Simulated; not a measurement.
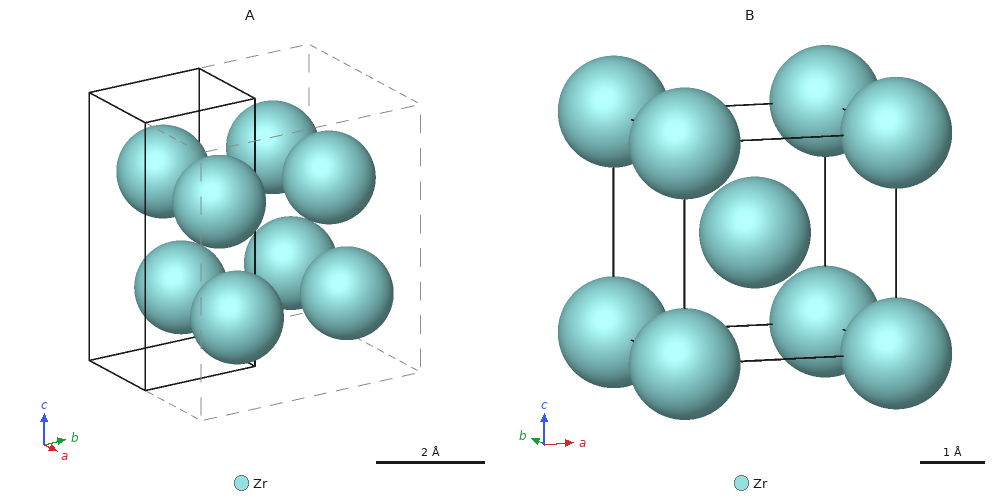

Two structures of Zr, each relaxed (cell and atoms) at zero pressure; conventional cells in solid outline, small ones repeated, each panel with its own scale. Alike in all runs: unnamed code; functional LDA; potentials all-electron LAPW, scalar-relativistic; occupations fermi-dirac, width 0.05 eV; no spin polarisation; no spin-orbit coupling.

Question: Give the type and space group of each panel.

Answer: A: hexagonal close-packed (Mg type), P6₃/mmc; B: body-centred cubic (W type), Im-3m.

Question: Rank them by energy, lowest first.

Answer: A, then B (+61 meV/atom), static energies at zero smearing.

Question: Collect the results in a table.

Answer:
| panel | space group | E − E(lowest) (meV/atom) | volume (Å³/atom) |
| --- | --- | --- | --- |
| A | P6₃/mmc | 0 | 21.8 |
| B | Im-3m | 61 | 21.3 |

The starts are database entries or structure types tried for this composition, and the most stable form need not be among them.

Of two timed runs behind this (LDA cell relaxation), the shorter took 14 s of wall time and the longer 64 s, on one thread of Intel Xeon at 2.5 GHz (Skylake/Cascade Lake). The hosts were shared, and the program was a development build.
